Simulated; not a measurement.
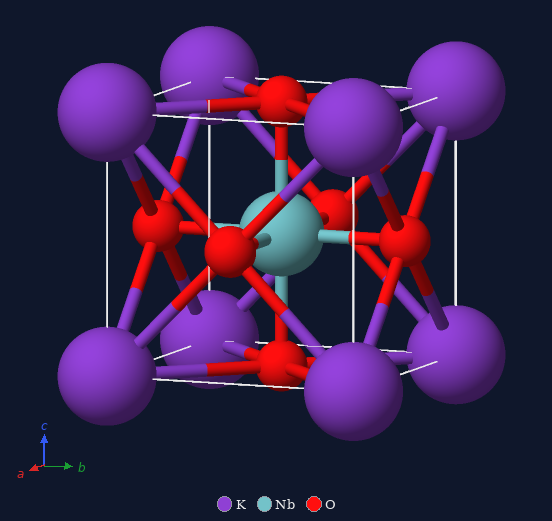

Crystal structure, ball-and-stick style, seen slightly off an axis. Thin lines show the conventional unit cell, with boundary atoms drawn in all their periodic places.

The lattice constants are a = 4.03 Å, b = 4.03 Å, c = 4.03 Å, α = 90.00°, β = 90.00°, γ = 90.00°.

Contacts drawn as bonds: K–O up to 3.50 Å, Nb–O up to 2.54 Å (cut-off distances).

Question: Give the chemical formula.

Answer: KNbO$_{3}$. The cell holds 1 K, 1 Nb, 3 O, counting shared atoms by their share.

Question: What is the Hermann-Mauguin symbol of the space group?

Answer: Pm-3m (No. 221), with K on 1a, Nb on 1b and O on 3c.

Question: Give the prototype.

Answer: Cubic perovskite.

Question: What is the topology of the bonding, in broad terms?

Answer: The bonds build a three-dimensional framework.

It goes back to a structure listed in the Materials Project. Earlier steps of the study may have refined or changed the cell and positions. It was run through an electronic-structure code as a DFT input.

At this level of theory the cell isn't at rest (stretched, at -10 GPa), so its distances can differ from those at equilibrium, the more so the softer the solid.

The LDA single point behind this (5 atoms in its input) needed 4.5 s of wall time on one thread (processor not recorded). The command was `dft run input.yaml --threads 1 --pin off --max-ram 1228MiB --backend cpu --events-out ev --progress --plain --runs-dir out`. The program was a development build.
